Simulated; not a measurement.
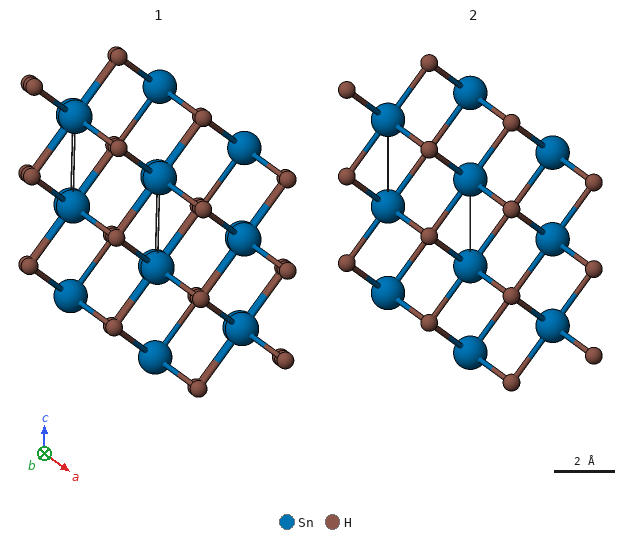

Two geometries of solid SnH (set up in I4/mmm) (coarse preliminary run), drawn at one scale. One is the start of a relaxation, the other its converged end. The picture is a ball-and-stick view of the cell of the calculation, repeated 2 × 1 × 1 with one cell outlined, seen along the b axis.

Computed with an electronic-structure code, DFT PBE, scalar-relativistic, plane waves, PAW. Settings: plane-wave cutoff 420 eV; k-point mesh 8 × 8 × 8; occupations gaussian; smearing width 0.1 eV; no spin polarisation; cell and atoms relaxed; force threshold 0.0325 eV/Å; at most 70 steps.

> Which geometry has the lower energy?

Structure 1 is the relaxed one. Case: 1 H put on empty site 1 of 1 host cells, relaxed. After 3 accepted moves (4 points after the start) the energy has fallen by 41.7 meV per atom. All forces vanish by symmetry, so only the cell relaxes. The pressure goes from 7.05 to 0.06 GPa. At 1 point the geometry stayed and the basis and grid were re-selected for the new cell (energy shift of 1.0 meV per atom at most each time). No atom moves by more than 0.005 Å relative to the cell. The drawn cell changes as follows: a = b = c 3.443 → 3.530 Å (+2.5 %), α 121.8° → 119.9°, β 121.8° → 119.9°, γ 87.0° → 90.1°; the volume changes by +11.0 %. Some distances before and after: H–Sn 2.369 → 2.498 Å, H–Sn 2.498 → 2.493 Å. The space group, which depends on the tolerance, stays I4/mmm (No. 139).

Timing: the PBE cell relaxation behind this (2 atoms in its input) needed 3.9 s (wall time) on 2 threads of Arm Neoverse V1, with a peak memory of 0.3 GiB. Command: `dft run input.yaml --threads 2 --pin off --max-ram 5120MiB --backend cpu --events-out ev --progress --plain --runs-dir out`. The machine was shared, so the time is rough. The program was a development build.
